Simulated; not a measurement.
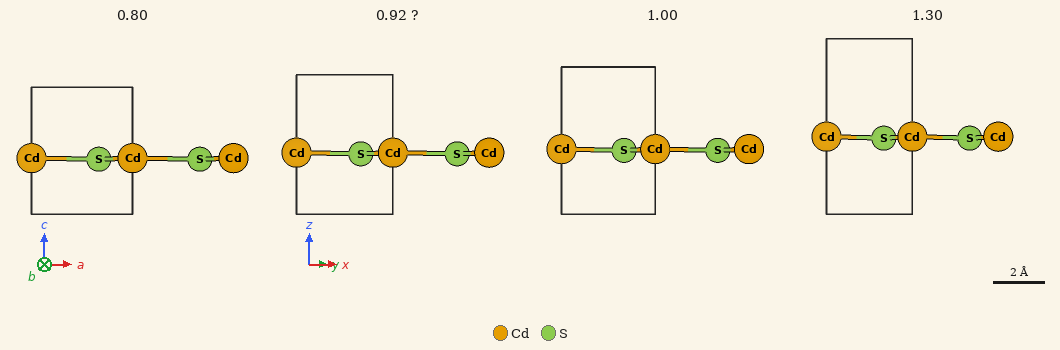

A scan of solid CdS (P3m1): the ratio of the cell's length along z to its lengths across, counted as 1 for the reference, is changed at fixed volume (a c/a path), with the atoms kept at their fractional coordinates. x, y and z are the Cartesian axes of the input. The picture is a ball-and-stick view of the cell of the calculation, repeated 2 × 2 × 1 with one cell outlined, seen along the b axis.

These are results of DFT PBEsol, scalar-relativistic, plane waves, PAW, not measurements. Set-up: plane-wave cutoff 420 eV; k-point mesh 9 × 9 × 6; occupations gaussian; smearing width 0.05 eV; no spin polarisation. Energies (free energies at the smearing named) are counted from the cell as listed in its source, which wasn't relaxed.

| axial ratio over its reference value | energy change (meV/atom) |
| --- | --- |
| 0.80 | 249.7 |
| 0.85 | 155.6 |
| 0.92 | ? |
| 0.96 | 23.4 |
| 1.00 | 0.0 |
| 1.05 | −11.4 |
| 1.10 | −3.5 |
| 1.20 | 68.6 |
| 1.30 | 212.9 |

One row is withheld. What is its energy?

A straight line between the two neighbours gives 71.5 meV/atom. A cubic through the four nearest rows (0.80, 0.85, 0.96, 1.00) gives, with Lagrange weights, (−0.1400)(249.7) + (0.4655)(155.6) + (0.9545)(23.4) + (−0.2800)(0.0) = 59.8 meV/atom. The calculation gives 59.8 meV/atom, so the cubic is right to the digits shown and the straight line 11.7 meV/atom too high, as the curve bends upwards here.

The whole profile:

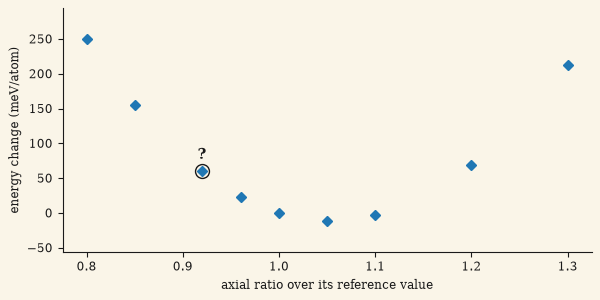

Cost: 9 of the runs behind this (PBEsol single point; inputs of 2 atoms) needed 7 to 8.7 s of wall time each (median 8.1 s), on one thread (processor not recorded). The program was a development build.
